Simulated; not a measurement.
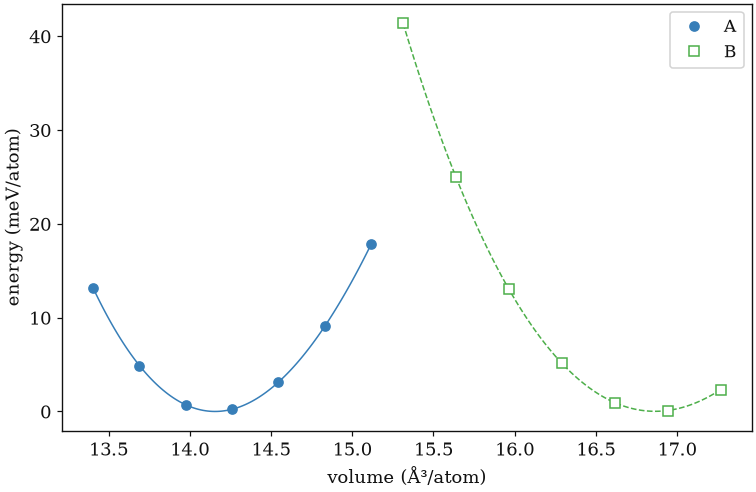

The figure compares two calculations of the energy against volume, each curve from its own zero. The first is for BeS, space group F-43m (No. 216).

The cell holds 2 atoms.

Computed with an electronic-structure code: plane-wave DFT, no spin polarisation; energies at scaled volumes of the given cell, shape and fractions fixed, counted from the fit's minimum, third-order Birch-Murnaghan fit. Level: PBEsol.

k mesh 9×9×9; occupations Fermi–Dirac; smearing width 0.05 eV; potentials built-in PAW; wave cutoff 420 eV; density cutoff 1680 eV.

In the second, S is replaced by Se on all its sites, which gives BeSe in the same structure.

### Which of A and B is the second calculation, and what did the change do?

B. The equilibrium volume rises from 14.15 to 16.86 Å³/atom (+19 %) and the bulk modulus falls from 97.2 to 79.5 GPa (−18 %).

V0 and the bulk modulus come from third-order Birch–Murnaghan fits.

Timing: of two timed runs behind this (PBEsol equation of state; inputs of 2 atoms), the shorter needed 8.1 s of wall time and the longer 12 s, on one thread of Intel Xeon at 2.3 GHz. The hosts were shared, and the program was a development build.
